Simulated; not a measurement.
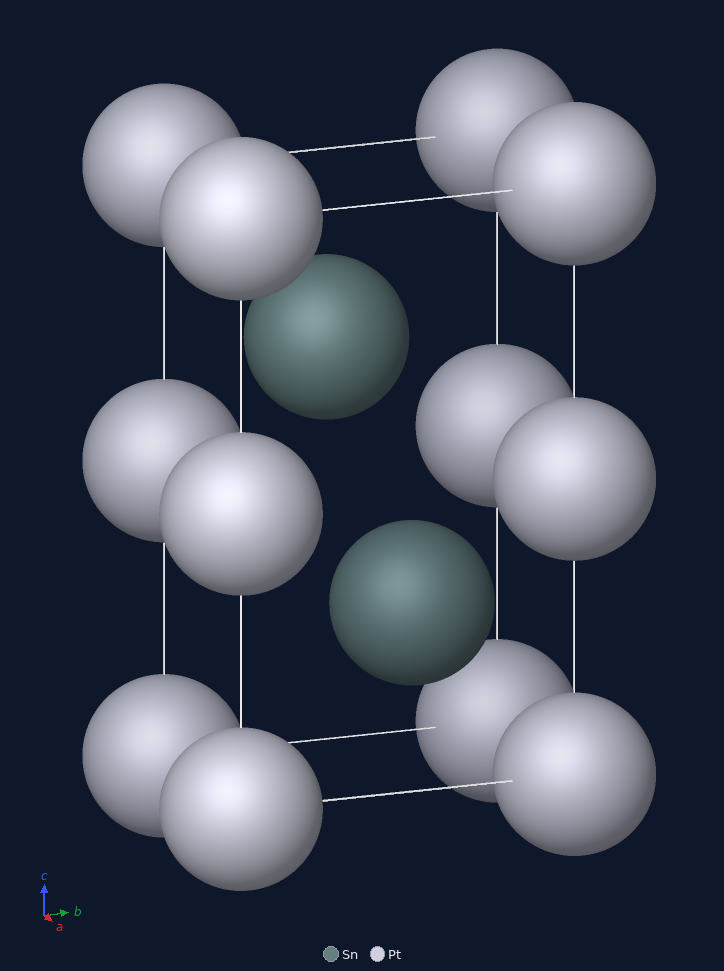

View slightly off an axis, drawn as a spheres-only model. Lines trace the edges of the conventional unit cell.

Question: What composition does the cell have?

Answer: SnPt. The cell holds 2 Sn, 2 Pt, counting shared atoms by their share.

Question: Identify the Bravais lattice.

Answer: Primitive hexagonal.

Question: Determine the space group.

Answer: P6_3/mmc (No. 194), with Sn on 2c and Pt on 2a.

Question: Name the structure type.

Answer: Nickel arsenide (NiAs) type.

The model was built from a structure based on an entry of the Crystallography Open Database. It was relaxed with DFT PBEsol, scalar-relativistic, plane waves, PAW under a constraint or pressure on the cell, so some stress remains.

The PBEsol cell relaxation behind this (4 atoms in its input) took 79 s of wall time on one thread of Arm Neoverse V1, with a peak memory of 0.53 GiB. The host was shared, so the time is rough. The program was a development build.
